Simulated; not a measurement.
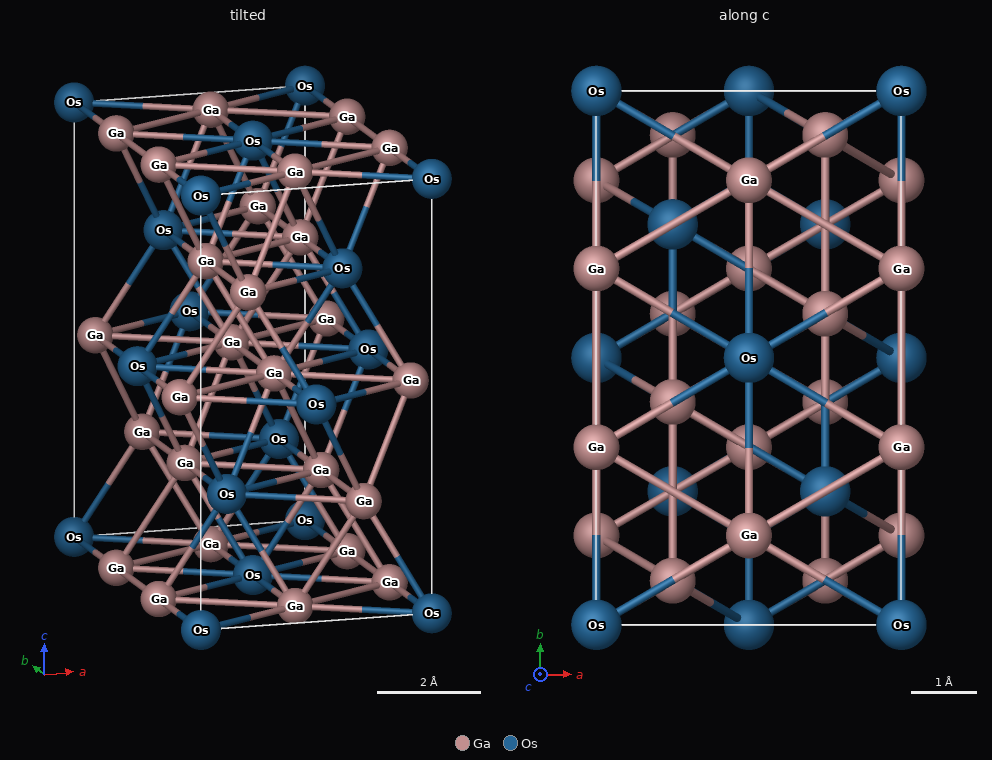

Ball-and-stick representation of a periodic structure, projected slightly off an axis and along the c axis. Thin lines show the conventional unit cell, with boundary atoms drawn in all their periodic places. Cell: a = 4.72 Å, b = 8.26 Å, c = 8.70 Å, α = 90.00°, β = 90.00°, γ = 90.00°.

Origin of the cell: a structure as deposited in the Crystallography Open Database. Earlier steps of the study, as a rule a relaxation of our own, may have changed the cell and positions, so they can lie some per cent off the listed ones. An electronic-structure calculation with the program was run on it.

Explain the picture.

It has the composition Ga₂Os. The symmetry is that of Fddd (No. 70), on a face-centred orthorhombic lattice. Cell content 16 Ga, 8 Os; Z = 8. The coordination shell of Ga holds five Ga and five Os (about 2.6 to 2.8 Å to Ga, 2.6 to 2.7 Å to Os). Os is linked to ten Ga at about 2.6 to 2.7 Å. The bonds build a three-dimensional framework.

Electronic-structure method: DFT r2SCAN, scalar-relativistic, plane waves, PAW. Parameters: plane waves up to 500 eV, k-points about 0.21 Å⁻¹ apart, Gaussian smearing of 0.02 eV, no spin polarisation.

How large a gap does the method give, if there is one?

A semiconductor at this level, with a gap of 0.92 eV, indirect.

How are the electrons shared out in a Bader analysis?

Ga +0.45 e; Os -0.89 e.

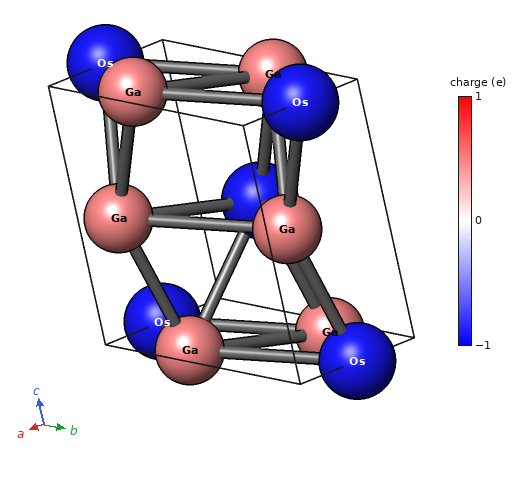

The atoms coloured by those charges. The run's cell of 6 atoms is drawn in a reduced setting, so axes and origin can differ from the first picture.

Do the forces and the stress vanish for this geometry?

Yes. All forces vanish to within 0.01 eV/Å. The pressure is 0.0 GPa, close to zero.

Timing: a run of the r2SCAN single point behind this (6 atoms in its input) took 4 min of wall time on one thread of Intel Xeon Platinum 8375C (Ice Lake), with a peak memory of 1.4 GiB. Command: `dft run input.yaml --threads 1 --pin off --max-ram 2560MiB --backend cpu --events-out ev --progress --plain --runs-dir out`. The host was shared with other jobs. The program was a development build.
